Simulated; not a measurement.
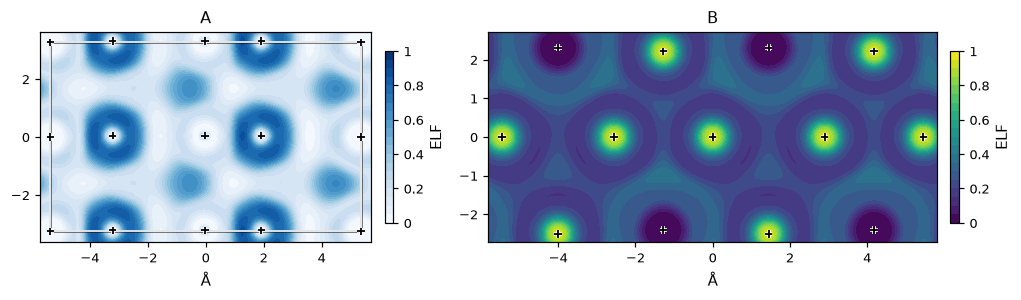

The ELF of 2 systems, each on a plane through atoms (crosses mark nuclei in the plane).

Theory: DFT PBEsol, scalar-relativistic, plane waves, PAW.

System 1: InGa$_{3}$N$_{4}$, the (11̄0) plane of the conventional cell. Space group Cm; a structure from a database of computed crystals, not necessarily the ambient phase; changed on purpose from its base cell (all In atoms moved -0.050 Å, as atom 1 towards its neighbour atom 5 (N) at 2.079 A); not relaxed (largest force 0.7 eV/Å).

System 2: Cu$_{3}$Sn, the (001) plane of the conventional cell. Space group P6₃/mmc; a structure from a database of computed crystals, not necessarily the ambient phase; computed without spin polarisation.

```
Cu Sn
1.0
     5.45389    0.00000    0.00000
    -2.72694    4.72320    0.00000
     0.00000    0.00000    4.29241
Cu Sn
6 2
Direct
  0.15612 0.84388 0.75000
  0.31225 0.15612 0.25000
  0.84388 0.68775 0.25000
  0.15612 0.31225 0.75000
  0.68775 0.84388 0.75000
  0.84388 0.15612 0.25000
  0.33333 0.66667 0.25000
  0.66667 0.33333 0.75000
```

### Match each panel to its system.

Panel A is system 1, InGa$_{3}$N$_{4}$: the plane holds In, Ga and N. Ga–N (1.95 Å): the ELF peaks at about 0.85 in the valence shell of N, 0.7 Å from its nucleus, and is about 0.50 at the midpoint. Panel B is system 2, Cu$_{3}$Sn: the plane holds Cu and Sn. Cu–Cu (2.55 Å): the ELF is about 0.20 at the midpoint: no localised pair shows between them.

Wall times with 8 atoms in the input: PBEsol single point, 12 s on 2 threads of AMD EPYC 9R45 (Zen 5); PBEsol cell relaxation, 71 s on 2 threads of Arm Neoverse V2. Launch command: `dft run input.yaml --threads 2 --pin off --max-ram 5120MiB --backend cpu --events-out ev --progress --plain --runs-dir out`. This isn't a like-for-like benchmark. The hosts were shared, and the program was a development build.
